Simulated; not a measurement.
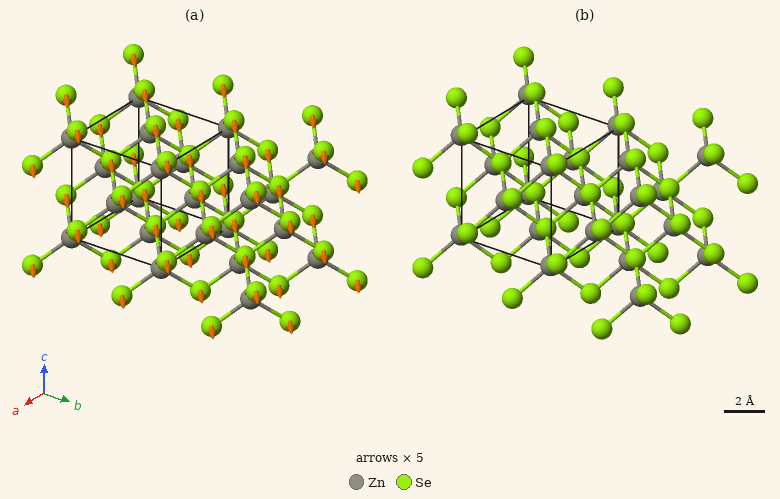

The structure of a crystal of ZnSe (set up in F-43m) (coarse preliminary run) before (left) and after (right) a relaxation, at one scale. The orange arrows give the displacements, magnified 5 times.

A ball-and-stick model of the conventional cell (4 times the calculation's cell), repeated 1 × 2 × 1 with one cell outlined, seen from a free direction. Lengths and directions refer to the drawn axes.

Case: as before, with the keys of group ecut set back to the reference's.

Level of theory: DFT r2SCAN, scalar-relativistic, plane waves, PAW.

Input file:
```yaml
crystal:
  lattice:
    - [0.0, 2.8324425407, 2.8324425407]
    - [2.8324425407, 0.0, 2.8324425407]
    - [2.8324425407, 2.8324425407, 0.0]
  atoms:
    - { symbol: Zn, position: [0.0, 0.0, 0.0] }
    - { symbol: Se, position: [0.75, 0.75, 0.75] }
basis:
  ecutwfc: 500
  ecutrho_ratio: 1
kpoints:
  mp_grid: { grid: [3, 1, 1] }
hamiltonian:
  xc: r2scan
scf:
  occupations: { method: tetrahedron_uncorrected }
  mixing: { algorithm: msr1 }
  initial_density: { chi_scale: 0, normalization: atom }
  max_iter: 59
output:
  forces: true
  stress: true
  eigenvalues: true
relax:
  adjacent_minimum: "off"
  f_tol: 0.003
  max_steps: 5
```

Launched with:
```bash
dft run input.yaml --threads 1 --pin off --max-ram 1331MiB --backend cpu --events-out ev --progress --plain --runs-dir out
```

> Describe what moved and what it gained.

The relaxation stopped without meeting its thresholds, so the last structure isn't shown to be converged. It used up its limit of 5 steps. The energy falls by 0.427 eV per cell of the calculation in 3 accepted moves (4 points after the start). Largest force component: 1 eV/Å at the start, 0.15 eV/Å at the end. The line search rejected the trial step at point 2 of the run, counted from 0. The largest moves, 0.15 Å, are those of Zn1 and Se2. Se2 goes along [1 1 −1]. By element the largest moves are Se 0.15 Å, Zn 0.15 Å. The cell doesn't change. Among the contacts that change: Zn1–Se2 2.453 → 2.150 Å, Zn1–Se2 (another image) 2.453 → 2.570 Å. Bond angles that change, for instance: Se2–Zn1–Se2 109.5° → 102.4°, Zn1–Se2–Zn1 109.5° → 102.4°, Zn1–Se2–Zn1 109.5° → 115.9°. The space group (tolerance 0.01 Å) goes from F-43m (No. 216) to R3m (No. 160). The run took roughly 11 core-seconds on a shared host.

Limits of the set-up: the cutoff lies below the recommended one.
